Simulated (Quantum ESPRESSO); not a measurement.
```xyz
3
Lattice="4.2440 0.0000 0.0000 -2.1220 3.6754 0.0000 0.0000 0.0000 6.8590" Properties=species:S:1:pos:R:3 pbc="T T T"
I     2.1220    1.2251    5.1497
I     0.0000    2.4503    1.7093
Cd    0.0000    0.0000    0.0000
```

Space group P-3m1.

Method: Kohn-Sham DFT of a periodic cell, PBE, SSSP 1.3 efficiency PBE in Quantum ESPRESSO 7.5.

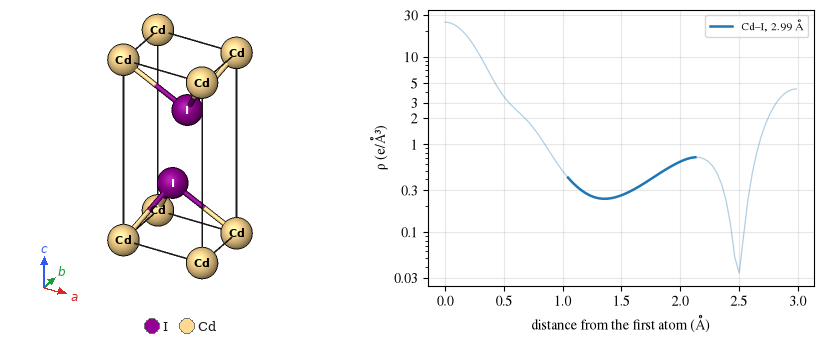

CdI2. Valence electron density along straight lines between neighbouring atoms. Thin, pale parts lie inside the atomic spheres. The structure is drawn too.

In a pseudopotential calculation such maps are meaningful between the atoms, not at the nuclei.

> What can be read from the curves?

Cd–I (2.99 Å): the density is about 0.26 e/Å³ at the midpoint.

Timing: the PBE single point behind this (3 atoms in its input) took 58 s of wall time on one thread of Arm Neoverse V2. The host was shared with other jobs, which can slow a run.
